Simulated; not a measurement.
A point defect in Si7Ge. A set of calculations on one system.

Supercell: a = 10.93 Å, b = 10.93 Å, c = 10.93 Å, α = 90.00°, β = 90.00°, γ = 90.00°.

All numbers below come from DFT PBE, scalar-relativistic, plane waves, PAW.

Core electrons are frozen (PAW), so the maps are meaningful between the atoms, not at the nuclei.

### 1. The defect

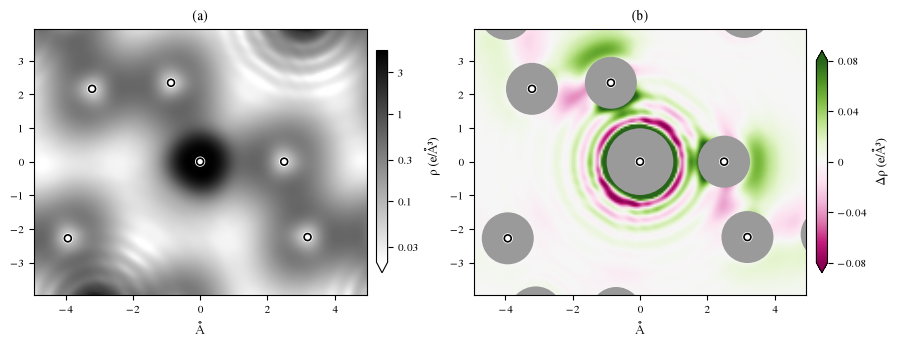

A point defect in Si7Ge, in a 64-site supercell (relaxed): (a) valence pseudo-density and (b) its difference from the perfect crystal, on a plane through the defect site (centre) and two of its neighbours; periodic copies of the defect may show near the edges. Circles mark nuclei; grey discs cover the cores in (b).

Host space group P-43m; k mesh 1×1×1 (Γ alone, too coarse to place levels well against the band edges), Gaussian smearing of 0.05 eV; spin-polarised. The host cell comes from a database of computed structures, not from a measurement. The defect started at one place with small seeded moments; other sites and spin states weren't tried.

> Which defect is it: Nb on a germanium site, a silicon vacancy or interstitial H?

Nb on a germanium site: the site holds an atom whose density differs from that of its host twins. Counted by group (filled d shells left out), the cell holds 1 valence electron more than the perfect one.

### 2. Spin

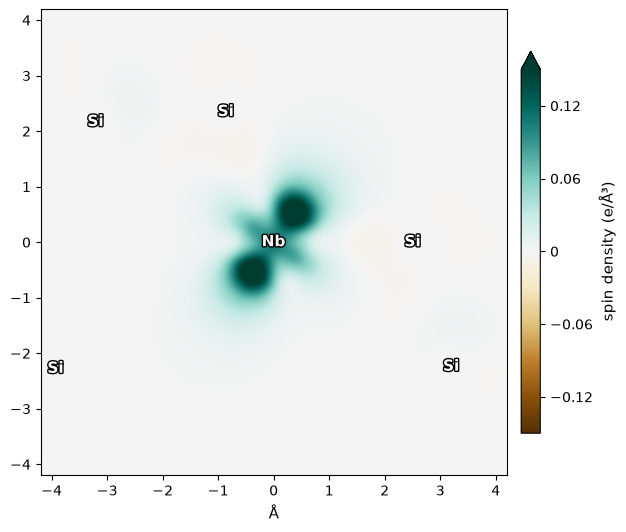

Nb on a germanium site in Si7Ge (64-site supercell, relaxed). Spin density (up less down): a map on a plane through the defect site (centre) and two of its neighbours; periodic copies of the defect may show near the edges.

> How large is the moment, and where does it sit?

The supercell carries 1.1 μB, not a whole number, so levels are partly filled under the smearing.
- The unpaired spin is localised: about 80 % of it stands above the even share that like atoms far from the site hold, and about 70 % lies on the five atoms within 2.6 Å of the site, out of 64. The largest shares are on the Nb atom at the site (60 %).
- Shares are sums over atomic cells sized by the Bader volumes, so neighbours' cells catch the tails of the central atom's orbitals, and their own moments can be near zero or opposite.
- The cell has no gap at its Fermi level, so the moment rests on partly filled levels; PBE's spreading of carriers and the small cell can cause this, and an isolated defect may keep a whole moment.

### 3. Changing the charge

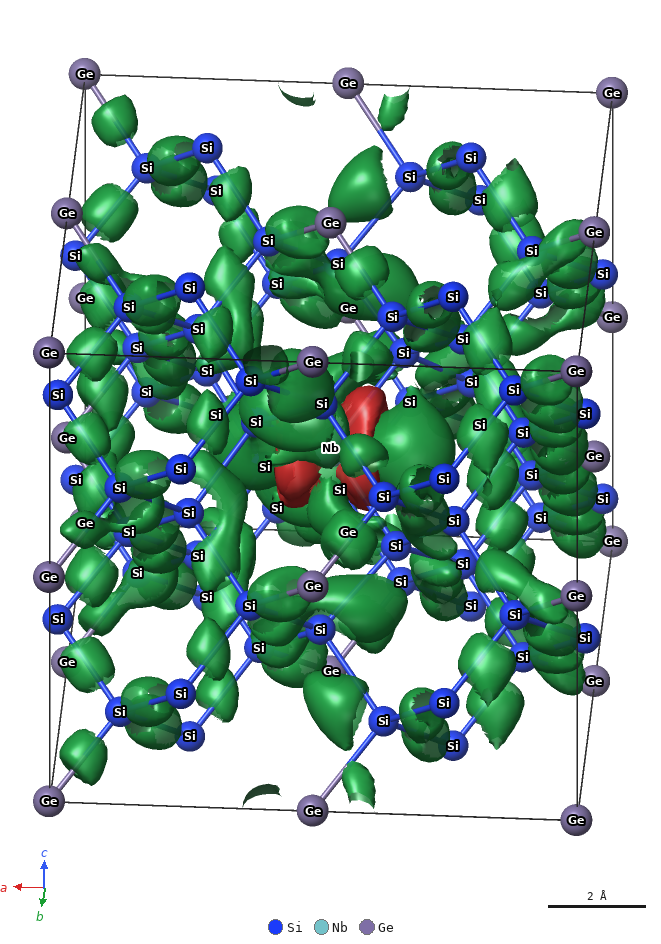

Nb on a germanium site in Si7Ge (64-site supercell, charge +1 at the neutral defect's positions). Change of density from the neutral defect, for each electron removed, positive where density is lost: green surfaces at +0.0015 and red ones at −0.0015 1/Å³, in the supercell (defect at the centre) seen at an oblique angle (the regions close to the nuclei are left out). Cores are masked to 0.8 Å (Si), 1.0 Å (Nb) and 0.8 Å (Ge).

Host space group P-43m; k mesh 1×1×1 (Γ alone, too coarse to place levels well against the band edges), Gaussian smearing of 0.05 eV; spin-polarised; the charge is compensated by a uniform background, with no correction for the cell's size. The host cell comes from a database of computed structures, not from a measurement. The defect started at one place with small seeded moments; other sites and spin states weren't tried.

> Where does the charge come from or go?

The map is the change of the whole density, so it holds the host's screening as well as the carrier: under 10 % of it stands above the even share that like atoms far from the site hold, and about 10 % lies on the five atoms within 2.6 Å of the site, out of 64. Shares are sums over atomic cells sized by the Bader volumes. The moment goes from 1.1 to 1.1 μB; a value that isn't whole means levels partly filled, by the smearing or over the k-points. The charged cell has no gap at its Fermi level and the moment changes by less than the charge: the charge is exchanged largely with partly filled bands or levels, so in this small cell it isn't a clean charge state of the defect, whatever the isolated defect does. The neutral cell has no gap at its Fermi level: its highest electrons sit in a partly filled band, so moments needn't be whole; PBE's narrow gaps, its spreading of carriers and the small cell can add to this.

Cost: 4 timed runs behind this (inputs of 64 atoms) took 3.6 s to 3.2 min of wall time each, on 8 threads of AMD EPYC 7R43 (Zen 3). Launch command: `dft run input.yaml --threads 8 --pin off --max-ram 16384MiB --backend cpu --events-out ev --progress --plain --runs-dir out`. The machines were shared, and the program was a development build.
